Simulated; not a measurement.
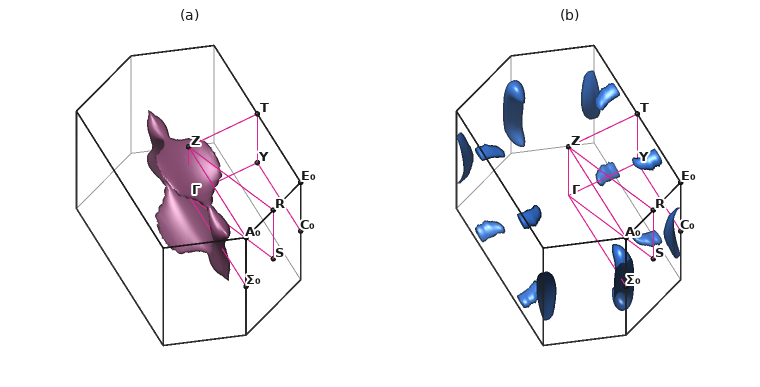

A computed Fermi surface in the first Brillouin zone. Each panel holds one band. The brighter face of a sheet looks towards empty states.

> Which lattice has this zone with these labels?

Base-centred orthorhombic.

> What do the sheets look like?

Panel (a): one hole pocket in a ring or shell around Γ (1.8 % of the zone).
Panel (b): two electron pockets centred at Σ₀ (each 0.71 % of the zone) and four electron pockets away from the named points and lines, no more than about three mesh steps wide (each 0.09 % of the zone).
A pocket cut by a face of the zone is counted once with the part on the opposite face.

The surface was computed for SrPd in space group Cmcm; other compounds with the same structure and electron count can look alike.

All numbers here come from DFT PBE, scalar-relativistic, plane waves, PAW; levels and slopes on a dense k mesh at the converged density. No spin polarisation. k mesh for the levels: 20×20×18. The geometry was not relaxed. The cell comes from a database of computed structures, not from a measurement.

Spin-orbit coupling is left out; with Sr and Pd it can split, shift or remove sheets. Necks and pockets thinner than about two mesh steps aren't resolved, so separate pockets may in truth be joined.

The run behind this (4 atoms in its input) took 4 min (wall time) on one thread of Arm Neoverse V1, with a peak memory of 1.9 GiB. The command was `dft run input.yaml --threads 1 --pin off --max-ram 3072MiB --backend cpu --events-out ev --progress --plain --runs-dir out`. The host was shared with other jobs. The program was a development build.
